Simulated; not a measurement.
```xyz
5
Lattice="3.8412 0.0000 0.0000 0.0000 3.8412 0.0000 0.0000 0.0000 3.8412" Properties=species:S:1:pos:R:3 pbc="T T T"
La    1.9206    1.9206    1.9206
Al    0.0000    0.0000    0.0000
O     0.0000    0.0000    1.9206
O     0.0000    1.9206    0.0000
O     1.9206    0.0000    0.0000
```

Space group Pm-3m; computed pressure about −4 GPa in this cell.

Level of theory: the program Kohn-Sham DFT of a periodic cell, PBE, built-in PAW small core.

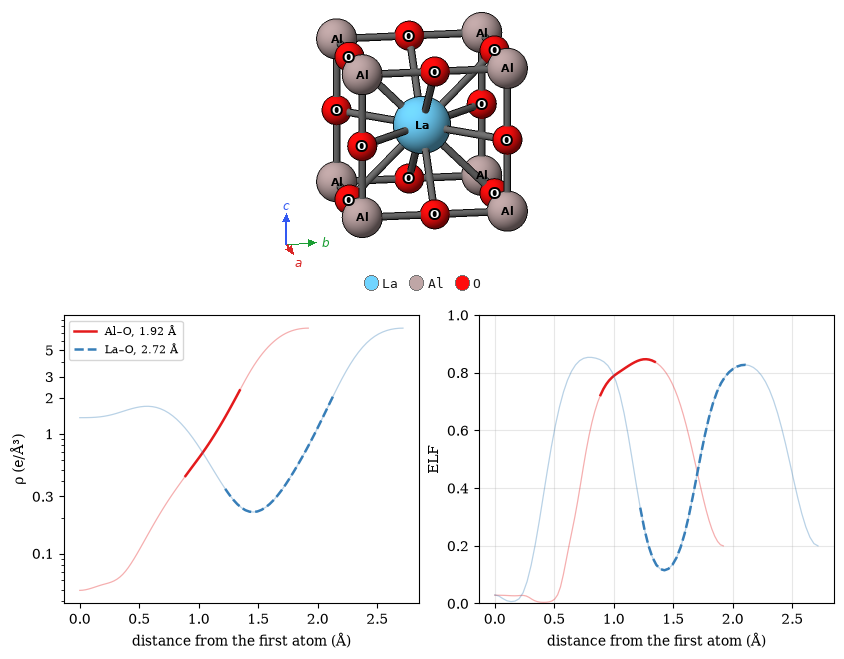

LaAlO3. Valence electron density and ELF along straight lines between neighbouring atoms. Thin, pale parts lie inside the atomic spheres. The structure is drawn too.

Core electrons are frozen (PAW), and the valence fields are smoothed inside the atomic spheres.

Compare the contacts.

Answer. Al–O (1.92 Å): the density is about 0.56 e/Å³ at the midpoint; the ELF peaks at about 0.85 in the valence shell of O, 0.6 Å from its nucleus, and is about 0.75 at the midpoint.
La–O (2.72 Å): ρ is about 0.24 e/Å³ halfway; the ELF is about 0.15 at the midpoint: a closed-shell, largely ionic contact.

Timing: the PBE single point behind this (5 atoms in its input) took 1.2 s (wall time) on 2 threads of Arm Neoverse V1, with a peak memory of 0.34 GiB. The command was `dft run input.yaml --threads 2 --pin off --max-ram 5120MiB --backend cpu --events-out ev --progress --plain --runs-dir out`. The host was shared with other jobs. The program was a development build.
